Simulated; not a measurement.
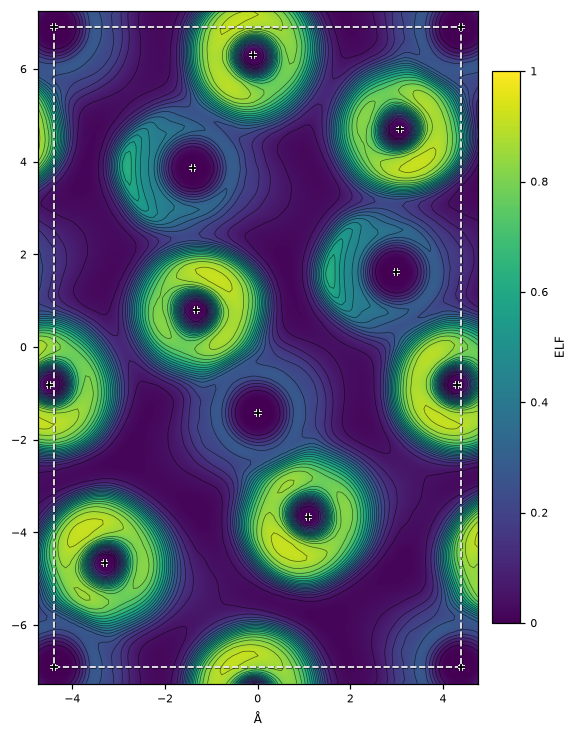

The electron localisation function on a plane through atoms (crosses mark nuclei in the plane).

Computed with DFT PBEsol, scalar-relativistic, plane waves, PAW.

Candidates:
A. Sn₂S₃, a = 8.79 Å, b = 3.77 Å, c = 13.82 Å, α = 90.00°, β = 90.00°, γ = 90.00°. Space group Pnma.
B. BiPbBrO₂, a = 3.65 Å, b = 3.65 Å, c = 10.75 Å, α = 90.00°, β = 90.00°, γ = 90.00°. Space group I4mm; a structure from a database of computed crystals, not necessarily the ambient phase; computed pressure about 43 GPa in this cell.
C. ZnAs₂, a = 9.23 Å, b = 7.65 Å, c = 7.99 Å, α = 90.00°, β = 102.51°, γ = 90.00°. Space group P2₁/c.

Question: Which candidate gave the map?

Answer: Candidate A: Sn₂S₃ on the (010) plane of the conventional cell, which holds Sn and S. Sn–S (2.50 Å): the ELF peaks at about 0.85 in the valence shell of S, 0.8 Å from its nucleus, and is about 0.55 at the midpoint. Sn–S (2.58 Å): the ELF peaks at about 0.85 in the valence shell of S, 0.8 Å from its nucleus, and is about 0.55 at the midpoint.

Cost: 3 timed runs behind this (PBEsol cell relaxation; inputs of 5 to 24 atoms) needed 71 s to 18 min of wall time each, on 4 to 8 threads of various AMD EPYC, Arm Neoverse and Intel Xeon processors. The hosts were shared, and the program was a development build.
